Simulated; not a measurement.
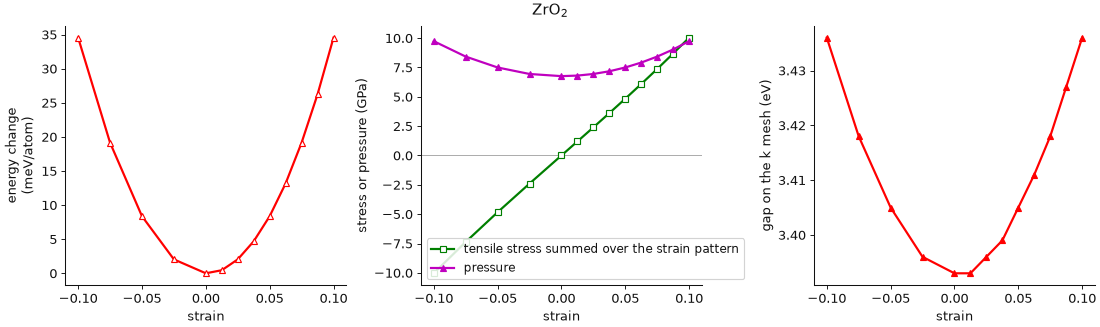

**Figure.** Energy change, tensile stress summed over the strain pattern, pressure and gap on the k mesh against strain for ZrO₂, space group Fm-3m (No. 225).

The points at strain −0.075, −0.025, 0.05 and 0.1 follow from computed ones by symmetry.

The energy rises on both sides of the starting structure, which is therefore the lowest of these points. The energy change is 34.55 meV/atom at strain −0.1000 and 34.55 meV/atom at 0.1000; the lowest computed point is at strain 0.0000 (0.00 meV/atom). The tensile stress summed over the strain pattern rises from −10.0 GPa at strain −0.1000 to 10.0 GPa at 0.1000, and changes sign near 0.000. The pressure goes from 9.738 GPa at strain −0.1000 to 9.738 GPa at 0.1000, not monotonically, with a low of 6.759 GPa at 0.0000. The gap on the k mesh stays open and runs from 3.436 eV at strain −0.1000 to 3.436 eV at 0.1000, with its least value, 3.393 eV, at 0.0000.

Calculation: homogeneous strain of a crystal along one Voigt pattern with engineering shear, fractional coordinates fixed, by plane-wave density functional theory with PAW datasets, free energies less that of the undisturbed cell, pressure positive in compression; scalar-relativistic. Level: PBE, no spin polarisation.

wave cutoff 420 eV; k mesh 8×8×8; occupations Gaussian; smearing width 0.05 eV; k shift (0, 0, 0) (mesh steps); start as given; strain pattern (0, 0, 0, 1, 0, 0) (xx yy zz yz xz xy with engineering shear).

Structure:
```yaml
crystal:
  lattice:
    - [0.00000, 2.53500, 2.53500]
    - [2.53500, 0.00000, 2.53500]
    - [2.53500, 2.53500, 0.00000]
  atoms:
    - { symbol: Zr, position: [0.00000, 0.00000, 0.00000] }
    - { symbol: O, position: [0.25000, 0.25000, 0.25000] }
    - { symbol: O, position: [0.75000, 0.75000, 0.75000] }
```

Keep in mind: reference crystal is not relaxed.

Run times: 9 of the runs behind this (PBE single point; inputs of 3 atoms) needed 1.2 to 2.4 s of wall time each (median 1.8 s), on one thread of Intel Xeon Platinum 8488C (Sapphire Rapids) or Intel Xeon at 2.7 GHz. Launch command: `dft run input.yaml --threads 1 --pin off --max-ram 2560MiB --backend cpu --events-out ev --progress --plain --runs-dir out`. The hosts were shared, so the times are rough. The program was a development build.
